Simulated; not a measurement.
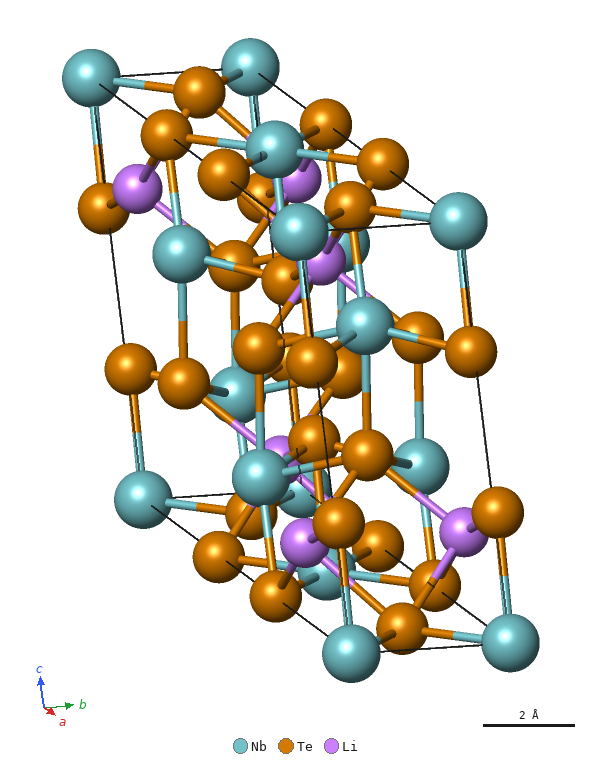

We look at a ball-and-stick model of the crystal slightly off an axis. One conventional unit cell is outlined, and atoms on its boundary appear in each equivalent place.

The box has a = 15.922 Å, b = 3.664 Å, c = 9.537 Å, α = 90.00°, β = 114.66°, γ = 90.00°.

Bonds shown: Li–Te up to 3.46 Å, Nb–Te up to 3.45 Å (cut-off distances).

The composition is Li₂Nb₃Te₆.

> To which lattice type does it belong?

Base-centred monoclinic.

> How many neighbours does Nb have, and of what kind?

Each Nb has six Te at about 2.7 to 2.9 Å. Some metal-metal contacts may not be counted.

> To which atoms is each Li bonded?

Each Li has six Te in a distorted octahedral arrangement at about 2.8 to 2.9 Å. Some metal-metal contacts may not be counted.

> What is the topology of the bonding, in broad terms?

With all bonds counted the structure is a three-dimensional framework. Leaving out the bonds to Li, what remains is NbTe2 layers parallel to (20-1).

Provenance: a structure based on an entry of the Crystallography Open Database. The geometry comes from a coarse first relaxation with DFT PBE+D3(BJ), scalar-relativistic, plane waves, PAW.

The PBE+D3(BJ) cell relaxation behind this (11 atoms in its input) took 2 min on 2 threads of Arm Neoverse V2, with a peak memory of 0.86 GiB. Launch command: `dft run input.yaml --threads 2 --pin off --max-ram 5120MiB --backend cpu --events-out ev --progress --plain --runs-dir out`. The host was shared, so the time is rough. The program was a development build.
